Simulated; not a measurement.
CsAu

```
Au Cs
1.0
     4.17108    0.00000    0.00000
     0.00000    4.17108    0.00000
     0.00000    0.00000    4.17108
Au Cs
1 1
Direct
  0.00000 0.00000 0.00000
  0.50000 0.50000 0.50000
```

Space group Pm-3m.

Theory: Kohn-Sham DFT of a periodic cell, r2SCAN, built-in PAW.

Question: Predict the valence pseudo-density and electron localisation function between the atoms.

Answer: Cs–Au (3.61 Å): ρ is about 0.08 e/Å³ halfway; the ELF is about 0.05 at the midpoint (no localised pair shows between them).

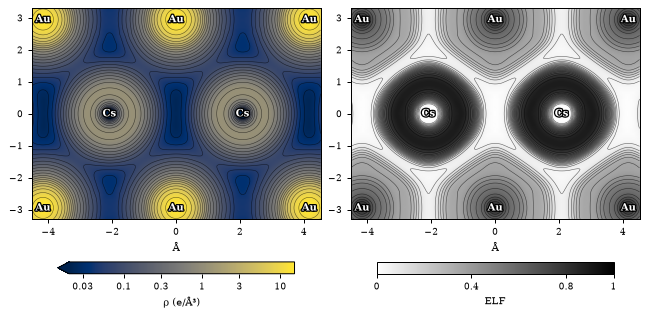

Computed valence pseudo-density and electron localisation function on the (11̄0) plane of the conventional cell, in this order. 

In a PAW calculation such maps are meaningful between the atoms, not at the nuclei.

Cost: the r2SCAN single point behind this (2 atoms in its input) took 3 s (wall time) on 2 threads of Arm Neoverse V1, with a peak memory of 0.48 GiB. The host was shared with other jobs. The program was a development build.
